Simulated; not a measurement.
System: wurtzite CdS, space group P6_3mc, 4 atoms in the cell. The cell is scaled at fixed shape and fractional positions. At 24.98 Å³/atom, a = 4.135 Å, c = 6.749 Å (hexagonal axes). LDA, built-in PAW set, no spin polarisation, no spin-orbit coupling, 8×8×4 k mesh, 420 eV cutoff, Fermi-Dirac smearing of 0.02 eV.

At −2.7 GPa the lowest conduction level lies 0.94 eV (Γ) above the valence top at Γ.

### How does this level move from −4.7 GPa to 1.2 GPa?

Γ rises by 0.22 eV. A straight line through the points has a slope of +37 at Γ (meV per GPa).

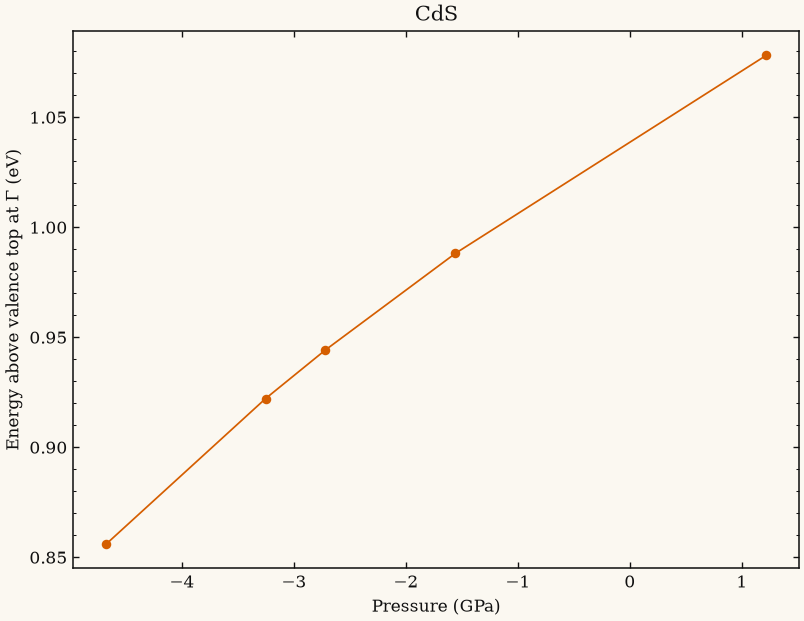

Lowest conduction level at Γ, counted from the valence-band top at Γ.

```
pressure  Γ (eV)  volume (Å³/atom)
−4.7 GPa    0.86             25.98
−3.3 GPa    0.92             25.23
−2.7 GPa    0.94             24.98
−1.6 GPa    0.99             24.48
 1.2 GPa    1.08             23.48
```

The PAW data sets were made with another functional. LDA, GGA and most meta-GGA functionals understate gaps.

Timing: 5 timed runs behind this (inputs of 4 atoms) took 9.7 to 60 s of wall time each (median 12 s), on one thread of Arm Neoverse V1. The hosts were shared with other jobs. The program was a development build.
